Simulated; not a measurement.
Given this structure:

```yaml
crystal:
  lattice:
    - [3.11489, 0.00000, 0.00000]
    - [-1.55744, 2.69757, 0.00000]
    - [0.00000, 0.00000, 4.93930]
  atoms:
    - { symbol: Ta, position: [0.33333, 0.66667, 0.25390] }
    - { symbol: Ta, position: [0.66667, 0.33333, 0.74610] }
    - { symbol: C, position: [0.00000, 0.00000, 0.00000] }
```

Q: Work out the structure from the coordinates.

A: The solid is Ta$_{2}$C. Space group P-3m1 (No. 164), lattice primitive hexagonal. It has 3 atoms to the cell (2 Ta, 1 C). Coordination numbers (contacts within bonding distance): Ta 15 and C 6.

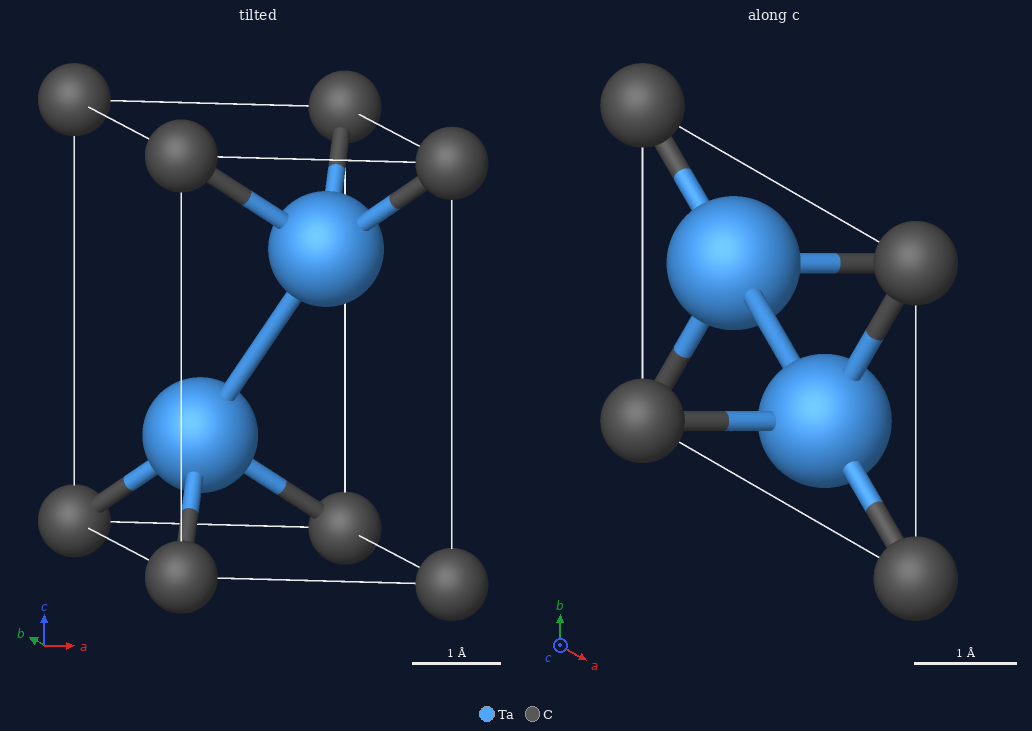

Drawn in the ball-and-stick manner and seen slightly off an axis and along the c axis. The frame is the conventional unit cell; atoms at its boundary are shown with their periodic copies.

The structure was taken from a structure listed in the Materials Project. Earlier steps of the study may have refined or changed the cell and positions. An electronic-structure calculation with the program was run on it.

Run time: the PBE single point behind this (3 atoms in its input) took 0.55 s of wall time on one thread of AMD EPYC 9R45 (Zen 5), with a peak memory of 0.34 GiB. The host was shared, and the program was a development build.
